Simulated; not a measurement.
LiNbO3: geometry relaxation (part 1 of 2)

- system: LiNbO3 (10 atoms in the cell)
- method: DFT r2SCAN, scalar-relativistic, plane waves, PAW, no spin polarisation

The structure derives from an entry of the Crystallography Open Database. Figures and captions count atoms from 1; the log counts them from 0 in places.

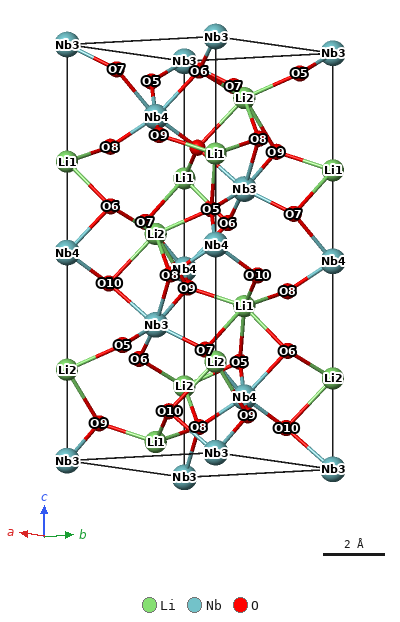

Figure 1. The structure as given in the input (ball-and-stick view of the cell 3 times as large as that of the calculation, set on its symmetry axes, seen at an oblique angle; atoms are numbered from 1 in the order of the input). Near neighbours in the crystal (not all of them lie inside the picture): Li has 6 O at 2.07 to 2.24 Å; Nb has 6 O at 1.88 to 2.13 Å; O has 2 Li at 2.07 to 2.24 Å and 2 Nb at 1.88 to 2.13 Å.

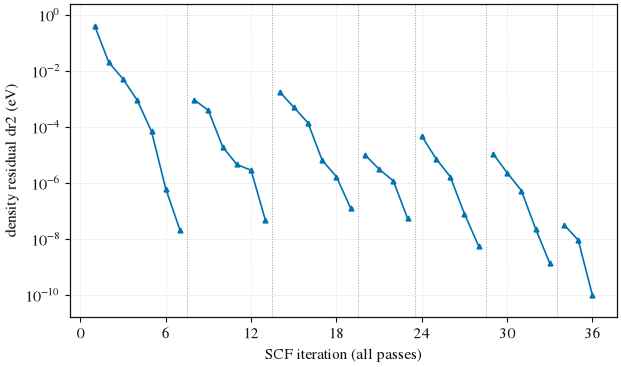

Figure 2. Convergence of the self-consistent field: density residual dr2 against the SCF iteration. The dotted lines part the SCF passes of the relaxation: geometry steps, rejected trials and re-solves on a re-selected basis. The 7 passes take 3 to 7 iterations each, 36 in all.

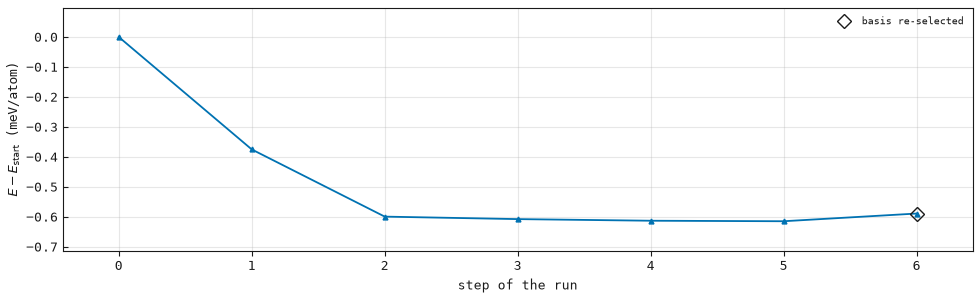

Figure 3. Progress of the relaxation, step by step (the first geometry is step 0 here and step 1 in the log).

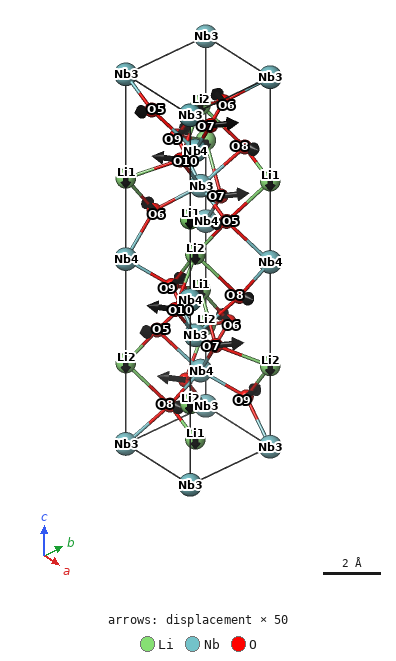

Figure 4. The starting structure with the displacements (without the part carried along by the change of the cell) as black arrows, magnified 50 times (ball-and-stick view of the cell 3 times as large as that of the calculation, set on its symmetry axes, seen at an oblique angle). After 5 geometry steps the energy has fallen by 0.6 meV per atom. The largest force component goes from 0.1 to 0.0035 eV/Å. Pressure: 0.45 GPa at the start and 0.03 GPa at the end. The largest moves relative to the cell, 0.021 Å, are those of O5, O6, O7, O8, O9 and O10. Largest moves by element: O 0.021 Å, Li 0.008 Å, Nb 0.001 Å. The drawn cell changes as follows: a = b 5.152 → 5.138 Å (−0.3 %), c 13.869 → 13.884 Å (+0.1 %); the volume changes by −0.4 %. Distances before and after: Li1–O10 2.069 → 2.049 Å, Nb3–O10 2.128 → 2.136 Å. The space group stays R3c (No. 161). A last SCF at the same geometry on a re-selected plane-wave basis shifts the energy by +0.0 meV per atom. (Atoms are counted from 1 in the order of the input.)

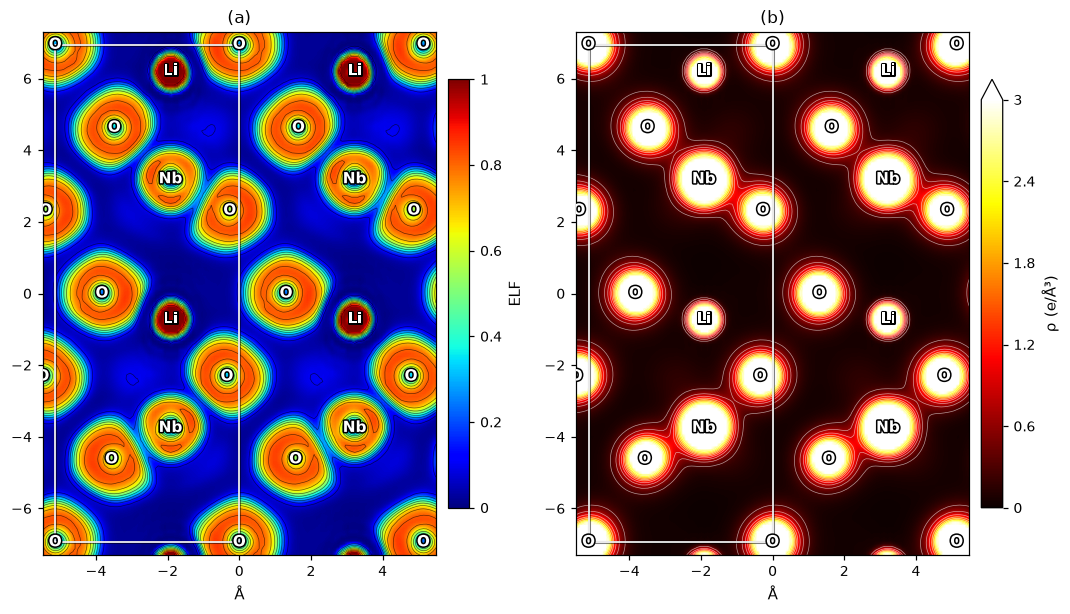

Figure 5. (a) ELF; (b) valence pseudo-density on the (100) plane of the conventional cell. The section cuts through Li, Nb and O sites. Nb–O (1.88 Å): ρ is about 1.2 e/Å³ halfway; the ELF peaks at about 0.80 in the valence shell of O, 0.6 Å from its nucleus, and drops to about 0.30 between the two atoms. Li–O (2.05 Å): the density is about 0.29 e/Å³ at the midpoint; the ELF is about 0.55 at the midpoint. Nb–O (2.14 Å): ρ at the midpoint is about 0.6 e/Å³; the ELF peaks at about 0.85 in the valence shell of O, 0.6 Å from its nucleus, and drops to about 0.15 between the two atoms. Away from the nuclei the density in this plane falls to 0.02 e/Å³ at its lowest. The strong features right at Li and Nb lie inside the PAW spheres (semicore, d or f shells) and say nothing about bonding. The fields are those of the smooth PAW valence density.

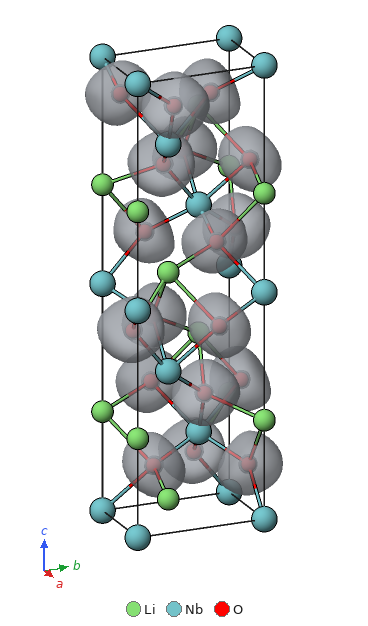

Figure 6. Isosurface of the ELF at 0.6 (grey), seen slightly off an axis. Core shells and regions of very low density are left out. Sticks mark near contacts. The outline is the cell set on symmetry axes. Values along some short contacts: Nb–O (1.88 Å): the ELF peaks at about 0.80 in the valence shell of O, 0.6 Å from its nucleus, and drops to about 0.30 between the two atoms. Li–O (2.05 Å): the ELF is about 0.55 at the midpoint.

The input and output of the run follow.

The input:
```yaml
crystal:
  lattice:
    - [2.5758, 1.4871388234, 4.623]
    - [-2.5758, 1.4871388234, 4.623]
    - [0.0, -2.9742776468, 4.623]
  atoms:
    - { symbol: Li, position: [0.2815, 0.2815, 0.2815] }
    - { symbol: Li, position: [0.7815, 0.7815, 0.7815] }
    - { symbol: Nb, position: [5.5e-05, 5.5e-05, 5.5e-05] }
    - { symbol: Nb, position: [0.500055, 0.500055, 0.500055] }
    - { symbol: O, position: [0.11231, 0.35836, 0.71959] }
    - { symbol: O, position: [0.71959, 0.11231, 0.35836] }
    - { symbol: O, position: [0.35836, 0.71959, 0.11231] }
    - { symbol: O, position: [0.21959, 0.85836, 0.61231] }
    - { symbol: O, position: [0.85836, 0.61231, 0.21959] }
    - { symbol: O, position: [0.61231, 0.21959, 0.85836] }
basis:
  ecutwfc: 500
kpoints:
  mp_grid: { grid: [6, 6, 6] }
hamiltonian:
  xc: r2scan
scf:
  occupations: { method: gaussian, width: 0.02 }
output:
  forces: true
  stress: true
  eigenvalues: true
  write_density: true
  write_potential: true
  elf: true
  volumetric_format: npy
relax:
  adjacent_minimum: "off"
  f_tol: 0.005
  max_steps: 80
  cell: { stress_tol: 0.05 }
```

Launched with:
```bash
dft run input.yaml --threads 2 --pin off --max-ram 5120MiB --backend cpu --events-out ev --progress --plain --runs-dir out
```

Log:
```
Engine: dft, x86_64-unknown-linux-gnu
Pseudopotentials: kind: paw
Pseudopotential: Li, paw, valence charge 3, recommended cutoff 500 eV (meta_gga), Li.paw
Pseudopotential: Nb, paw, valence charge 13, recommended cutoff 500 eV (meta_gga), Nb.paw
Pseudopotential: O, paw, valence charge 6, recommended cutoff 500 eV (meta_gga), O.paw
Functional definition: r2SCAN
  parameter k0 = 0.174
  parameter k1 = 0.065
  parameter a1 = 4.9479
  exchange = r2scan_x(k0 = k0, k1 = k1, a1 = a1)
  correlation = r2scan_c
Crystal: 10 atoms, lattice volume = 106.252 Å³
Basis set: ecut = 500 eV, 2681 PW (Γ), exchange–correlation on 180×180×180 points (64 copies of the dense FFT grid, shifted against one another)
Bands: 44, of which v1, the nominal top of the filled ones, is band 34 counted from 1 (33 counted from 0)
Symmetry: 6 space group operations
Space group: R3c (ITA 161), of the structure as read, at distance tolerance 4.7e-5 Å
k-points: 32 of 216 (time reversal used)
Non-local potential: Li, projectors of the file, l = 0: 3, l = 1: 2, l = 2: 1
Non-local potential: Nb, projectors of the file, l = 0: 3, l = 1: 2, l = 2: 2, l = 3: 1
Non-local potential: O, projectors of the file, l = 0: 2, l = 1: 2, l = 2: 1
PAW form: soft (Blöchl's): semilocal exchange-correlation on the pseudo side does not see the compensation charge
PAW frozen core: Nb, regenerated for the run's functional (the file was generated under x = pbe(κ = 0.804, μ = 0.2195149727645171), c = pbe(β = 0.06672455060314922))
PAW frozen core: O, regenerated for the run's functional (the file was generated under x = pbe(κ = 0.804, μ = 0.2195149727645171), c = pbe(β = 0.06672455060314922))
PAW one-centre angular grid: Li, 302 points (default); XC on 327 of its mesh's 2665 points in the sphere
PAW one-centre angular grid: Nb, 590 points (default); XC on 160 Gauss nodes
PAW one-centre angular grid: O, 302 points (default); XC on 160 Gauss nodes
Initial density: superposition of atomic densities (neutral atoms: chi_scale 0, normalization atom), corrected by the library's trained network
Initial wavefunctions: pseudopotential atomic-orbital guess
Functional: x = r2scan, c = r2scan; τ floored in thin density (d = 2e-4 eV/Å³)
SCF iter   1: F=—  HF=-12961.347757 eV  |F-HF|=—  |Δ(HF+E_count)|=         —  Δρ=1.65e-2  dr2=4.06e-1  dr2_τ=5.89e-1  ethr=1.77e-3  ⟨swp⟩=6.2  Hψ=5553  notcnv=0  defer=5
preconditioner: auto → Resta (q_TF=auto, 2.533 Å⁻¹)  ε∞=4.8  [insulator: Δε(μ)=4.381 eV  Ē_g=12.748 eV  σ=0.020 eV  W_gap=1.00  n_scr=26 (ndim 8)  ℏωp=25.0 eV  f_vac=0.019  D(μ)=0.00/eV (n_scr^D=0)  ε∞_Penn≈4.8]
SCF iter   2: F=—  HF=-12961.389124 eV  |F-HF|=—  |Δ(HF+E_count)|=   4.14e-2  Δρ=7.45e-3  dr2=1.98e-2  dr2_τ=2.35e-2  ethr=5.97e-4  ⟨swp⟩=2.5  Hψ=2561  notcnv=0  defer=125
SCF iter   3: F=—  HF=-12961.387924 eV  |F-HF|=—  |Δ(HF+E_count)|=   1.20e-3  Δρ=3.04e-3  dr2=5.06e-3  dr2_τ=5.61e-4  ethr=2.91e-5  ⟨swp⟩=2.0  Hψ=2242  notcnv=0  defer=125
SCF iter   4: F=—  HF=-12961.387706 eV  |F-HF|=—  |Δ(HF+E_count)|=   2.19e-4  Δρ=1.35e-3  dr2=8.81e-4  dr2_τ=1.05e-4  ethr=7.45e-6  ⟨swp⟩=2.0  Hψ=1478  notcnv=0  defer=125
SCF iter   5: F=—  HF=-12961.387689 eV  |F-HF|=—  |Δ(HF+E_count)|=   1.68e-5  Δρ=2.87e-4  dr2=6.87e-5  dr2_τ=3.71e-6  ethr=1.30e-6  ⟨swp⟩=2.0  Hψ=2243  notcnv=0  defer=125
SCF iter   6: F=—  HF=-12961.387872 eV  |F-HF|=—  |Δ(HF+E_count)|=   1.83e-4  Δρ=3.27e-5  dr2=6.16e-7  dr2_τ=1.28e-7  ethr=1.01e-7  ⟨swp⟩=2.9  Hψ=2466  notcnv=0  defer=125
SCF iter   7: F=-12961.387872 eV  HF=-12961.387872 eV  |F-HF|=3.03e-9  |Δ(HF+E_count)|=   1.81e-7  Δρ=5.01e-6  dr2=2.06e-8  dr2_τ=1.73e-9  ethr=1.47e-10  ⟨swp⟩=14.2  Hψ=9987  notcnv=0
SCF 1 converged in 7 iterations: F = -12961.387872 eV  dr2 = 2.06e-8
  greatest PAW one-centre occupation: 1.001 electrons in one spin orbital (limit 2), on the Nb atom at site 3 (counted from 0), in its partial waves of l = 0
relax step   1: F+E_penalty+E_count = -12961.38787202 eV  Δ(F+E_penalty+E_count) = +0.000e0 eV  max|allowed force component| = 1.030e-1 eV/Å  Δτ_max = 0.0000 Å  P = +0.448 GPa  Ω = 106.252 Å³  (7 SCF iters, dr2 threshold 1.00e-7 eV, accepted)
Crystal: 10 atoms, lattice volume = 106.283 Å³
Initial density: handed on by an earlier stage of this run
Initial wavefunctions: those handed on with the density
iter 1 solved again at ethr=1.25e-6 eV; its pass at ethr=3.10e-3 eV (dr2=8.47e-4 eV) is discarded
SCF iter   1: F=—  HF=-12961.390988 eV  |F-HF|=—  |Δ(HF+E_count)|=         —  Δρ=1.19e-3  dr2=9.21e-4  dr2_τ=3.27e-2  ethr=1.25e-6  ⟨swp⟩=2.0  Hψ=5728  notcnv=0
preconditioner: auto → Resta (q_TF=auto, 2.533 Å⁻¹)  ε∞=5.0  [insulator: Δε(μ)=4.015 eV  Ē_g=12.435 eV  σ=0.020 eV  W_gap=1.00  n_scr=26 (ndim 8)  ℏωp=25.0 eV  f_vac=0.020  D(μ)=0.00/eV (n_scr^D=0)  ε∞_Penn≈5.0]
SCF iter   2: F=—  HF=-12961.391442 eV  |F-HF|=—  |Δ(HF+E_count)|=   4.54e-4  Δρ=6.85e-4  dr2=3.84e-4  dr2_τ=3.06e-5  ethr=1.25e-6  ⟨swp⟩=2.0  Hψ=2752  notcnv=0
SCF iter   3: F=—  HF=-12961.391603 eV  |F-HF|=—  |Δ(HF+E_count)|=   1.61e-4  Δρ=1.96e-4  dr2=1.93e-5  dr2_τ=7.89e-6  ethr=5.64e-7  ⟨swp⟩=2.0  Hψ=1984  notcnv=0
SCF iter   4: F=—  HF=-12961.391621 eV  |F-HF|=—  |Δ(HF+E_count)|=   1.80e-5  Δρ=8.70e-5  dr2=4.52e-6  dr2_τ=5.90e-7  ethr=2.84e-8  ⟨swp⟩=2.0  Hψ=1981  notcnv=0
SCF iter   5: F=—  HF=-12961.391624 eV  |F-HF|=—  |Δ(HF+E_count)|=   2.95e-6  Δρ=5.66e-5  dr2=2.82e-6  dr2_τ=5.18e-7  ethr=6.64e-9  ⟨swp⟩=2.0  Hψ=2098  notcnv=0
SCF iter   6: F=-12961.391623 eV  HF=-12961.391623 eV  |F-HF|=1.58e-8  |Δ(HF+E_count)|=   1.82e-7  Δρ=8.69e-6  dr2=4.78e-8  dr2_τ=4.66e-9  ethr=9.75e-10  ⟨swp⟩=6.2  Hψ=8800  notcnv=0
SCF 2 converged in 6 iterations: F = -12961.391623 eV  dr2 = 4.78e-8
relax step   2: F+E_penalty+E_count = -12961.39162338 eV  Δ(F+E_penalty+E_count) = -3.751e-3 eV  max|allowed force component| = 4.625e-2 eV/Å  Δτ_max = 0.0110 Å  P = -0.252 GPa  Ω = 106.283 Å³  energy of the carried Pulay correction = -1.736e-5 eV  (6 SCF iters, dr2 threshold 6.63e-7 eV, accepted)
Crystal: 10 atoms, lattice volume = 105.765 Å³
Basis set: ecut = 500 eV, 2669 PW (Γ), exchange–correlation on 180×180×180 points (64 copies of the dense FFT grid, shifted against one another)
iter 1 solved again at ethr=2.78e-6 eV; its pass at ethr=3.10e-3 eV (dr2=1.89e-3 eV) is discarded
SCF iter   1: F=—  HF=-12961.394400 eV  |F-HF|=—  |Δ(HF+E_count)|=         —  Δρ=1.28e-3  dr2=1.78e-3  dr2_τ=2.90e-2  ethr=2.78e-6  ⟨swp⟩=2.0  Hψ=6198  notcnv=0
preconditioner: auto → Resta (q_TF=auto, 2.535 Å⁻¹)  ε∞=5.0  [insulator: Δε(μ)=4.034 eV  Ē_g=12.446 eV  σ=0.020 eV  W_gap=1.00  n_scr=26 (ndim 8)  ℏωp=25.0 eV  f_vac=0.019  D(μ)=0.00/eV (n_scr^D=0)  ε∞_Penn≈5.0]
SCF iter   2: F=—  HF=-12961.393739 eV  |F-HF|=—  |Δ(HF+E_count)|=   6.61e-4  Δρ=7.12e-4  dr2=5.03e-4  dr2_τ=7.10e-5  ethr=2.62e-6  ⟨swp⟩=2.0  Hψ=2752  notcnv=0
SCF iter   3: F=—  HF=-12961.393682 eV  |F-HF|=—  |Δ(HF+E_count)|=   5.69e-5  Δρ=3.25e-4  dr2=1.38e-4  dr2_τ=1.52e-5  ethr=7.39e-7  ⟨swp⟩=2.3  Hψ=2155  notcnv=0
SCF iter   4: F=—  HF=-12961.393862 eV  |F-HF|=—  |Δ(HF+E_count)|=   1.79e-4  Δρ=9.40e-5  dr2=6.36e-6  dr2_τ=5.39e-7  ethr=2.03e-7  ⟨swp⟩=2.1  Hψ=1989  notcnv=0
SCF iter   5: F=—  HF=-12961.393865 eV  |F-HF|=—  |Δ(HF+E_count)|=   3.30e-6  Δρ=3.17e-5  dr2=1.66e-6  dr2_τ=1.66e-7  ethr=9.36e-9  ⟨swp⟩=2.0  Hψ=1984  notcnv=0
SCF iter   6: F=-12961.393865 eV  HF=-12961.393865 eV  |F-HF|=4.82e-8  |Δ(HF+E_count)|=   2.36e-7  Δρ=1.07e-5  dr2=1.25e-7  dr2_τ=5.72e-9  ethr=7.10e-10  ⟨swp⟩=8.8  Hψ=8301  notcnv=0
SCF 3 converged in 6 iterations: F = -12961.393865 eV  dr2 = 1.25e-7
relax step   3: F+E_penalty+E_count = -12961.39386457 eV  Δ(F+E_penalty+E_count) = -2.241e-3 eV  max|allowed force component| = 4.254e-2 eV/Å  Δτ_max = 0.0103 Å  P = -0.039 GPa  Ω = 105.765 Å³  energy of the carried Pulay correction = +2.767e-4 eV  (6 SCF iters, dr2 threshold 4.83e-7 eV, accepted)
Crystal: 10 atoms, lattice volume = 105.752 Å³
iter 1 solved again at ethr=1.60e-8 eV; its pass at ethr=3.10e-3 eV (dr2=1.09e-5 eV) is discarded
SCF iter   1: F=—  HF=-12961.393871 eV  |F-HF|=—  |Δ(HF+E_count)|=         —  Δρ=1.45e-4  dr2=1.01e-5  dr2_τ=2.10e-4  ethr=1.60e-8  ⟨swp⟩=3.0  Hψ=5912  notcnv=0
preconditioner: auto → Resta (q_TF=auto, 2.535 Å⁻¹)  ε∞=5.0  [insulator: Δε(μ)=4.025 eV  Ē_g=12.437 eV  σ=0.020 eV  W_gap=1.00  n_scr=26 (ndim 8)  ℏωp=25.0 eV  f_vac=0.019  D(μ)=0.00/eV (n_scr^D=0)  ε∞_Penn≈5.0]
SCF iter   2: F=—  HF=-12961.393946 eV  |F-HF|=—  |Δ(HF+E_count)|=   7.57e-5  Δρ=8.78e-5  dr2=3.09e-6  dr2_τ=6.51e-7  ethr=1.49e-8  ⟨swp⟩=2.0  Hψ=2492  notcnv=0
SCF iter   3: F=—  HF=-12961.393948 eV  |F-HF|=—  |Δ(HF+E_count)|=   1.28e-6  Δρ=3.62e-5  dr2=1.17e-6  dr2_τ=2.65e-7  ethr=4.54e-9  ⟨swp⟩=2.1  Hψ=2079  notcnv=0
SCF iter   4: F=-12961.393948 eV  HF=-12961.393948 eV  |F-HF|=7.29e-9  |Δ(HF+E_count)|=   1.37e-7  Δρ=7.36e-6  dr2=5.40e-8  dr2_τ=1.18e-8  ethr=1.66e-10  ⟨swp⟩=6.2  Hψ=8955  notcnv=0
SCF 4 converged in 4 iterations: F = -12961.393948 eV  dr2 = 5.40e-8
relax step   4: F+E_penalty+E_count = -12961.39394760 eV  Δ(F+E_penalty+E_count) = -8.302e-5 eV  max|allowed force component| = 2.946e-2 eV/Å  Δτ_max = 0.0010 Å  P = +0.006 GPa  Ω = 105.752 Å³  energy of the carried Pulay correction = +2.839e-4 eV  (4 SCF iters, dr2 threshold 1.13e-7 eV, accepted)
Crystal: 10 atoms, lattice volume = 105.791 Å³
iter 1 solved again at ethr=6.95e-8 eV; its pass at ethr=3.10e-3 eV (dr2=4.73e-5 eV) is discarded
```

Time and hardware: a run of the r2SCAN cell relaxation behind this (10 atoms in its input) needed 3.5 min on 2 threads of Intel Xeon at 2.5 GHz (Skylake/Cascade Lake), with a peak memory of 0.82 GiB. The host was shared with other jobs. The program was a development build.
